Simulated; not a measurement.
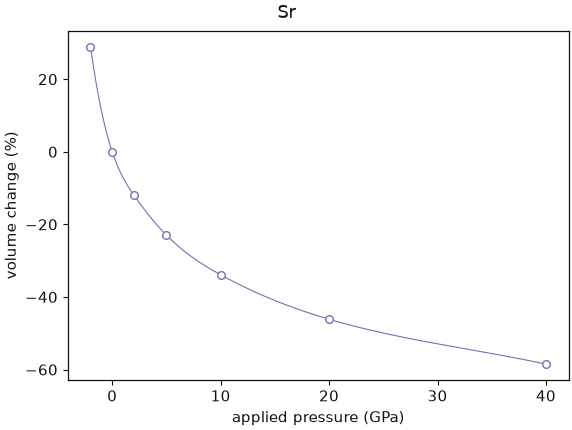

The plot gives the computed volume change against applied pressure for Sr, space group Im-3m (No. 229).

The given structure:
```
Sr
1.0
    -2.33495    2.33495    2.33495
     2.33495   -2.33495    2.33495
     2.33495    2.33495   -2.33495
Sr
1
Direct
  0.00000 0.00000 0.00000
```

How it was computed, with an electronic-structure code: volume, enthalpy and cell of a crystal along a series of hydrostatic pressures at zero temperature, keeping its symmetry; changes are against the given cell; the k mesh follows the cell and the gap; plane waves with PAW datasets, Γ-centred k mesh; energies extrapolated to zero smearing. Level: PBEsol, no spin polarisation.

wave cutoff 420 eV; occupations Gaussian; k mesh at zero pressure 12×12×12; smearing width at zero pressure 0.1 eV.

From this curve and the settings, what does the calculation give for the change of a and enthalpy change at the same points?

The change of a falls from 8.86 % at applied pressure −2 GPa to −25.41 % at 40 GPa. The enthalpy change rises from −0.71 eV/atom at applied pressure −2 GPa to 7.38 eV/atom at 40 GPa.

```json
{"applied pressure (GPa)": "-2", "change of a (%)": "8.86", "enthalpy change (eV/atom)": "-0.71"}
{"applied pressure (GPa)": "0", "change of a (%)": "0.00", "enthalpy change (eV/atom)": "0.00"}
{"applied pressure (GPa)": "2", "change of a (%)": "-4.15", "enthalpy change (eV/atom)": "0.59"}
{"applied pressure (GPa)": "5", "change of a (%)": "-8.33", "enthalpy change (eV/atom)": "1.38"}
{"applied pressure (GPa)": "10", "change of a (%)": "-12.88", "enthalpy change (eV/atom)": "2.51"}
{"applied pressure (GPa)": "20", "change of a (%)": "-18.64", "enthalpy change (eV/atom)": "4.39"}
{"applied pressure (GPa)": "40", "change of a (%)": "-25.41", "enthalpy change (eV/atom)": "7.38"}
```

Timing: 7 timed runs behind this took 3.1 to 6.8 s of wall time each (median 5.8 s), on one thread of Intel Xeon 6975P-C (Granite Rapids). For example: PBEsol cell relaxation, 3.1 s. Launch command: `dft run input.yaml --threads 1 --pin off --max-ram 2560MiB --backend cpu --events-out ev --progress --plain --runs-dir out`. The hosts were shared, and the program was a development build.
